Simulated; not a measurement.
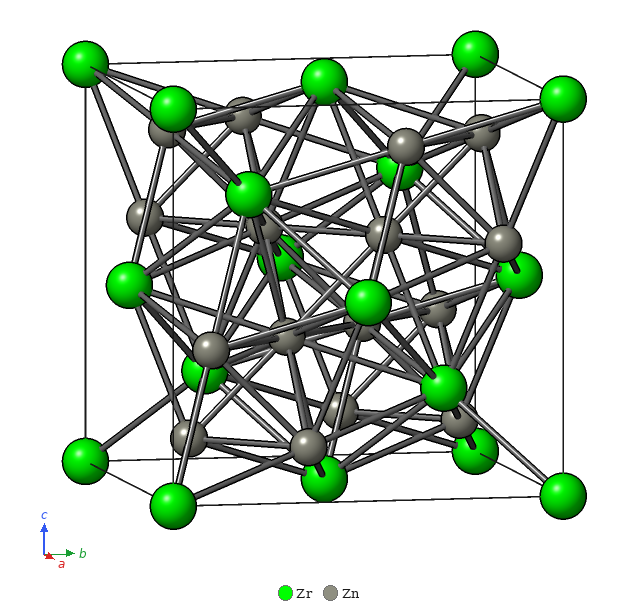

Structure drawing (ball-and-stick), viewed slightly off an axis. One conventional unit cell is outlined, and atoms on its boundary appear in each equivalent place.

Connected in the drawing: Zn–Zn up to 2.93 Å, Zn–Zr up to 3.43 Å, Zr–Zr up to 3.51 Å (cut-off distances).

The composition is ZrZn$_{2}$.

To which structure type does it belong?

Cubic Laves phase (C15, MgCu₂ type).

What is Zn bonded to?

Six Zr and six Zn.

What kind of network do the bonds form?

The bonds build a three-dimensional framework.

The structure comes from a structure as deposited in the Crystallography Open Database. Earlier steps of the study may have refined or changed the cell and positions. It went into a calculation with the program.

The r2SCAN single point behind this (6 atoms in its input) took 7.8 s (wall time) on one thread (processor not recorded). The program was a development build.
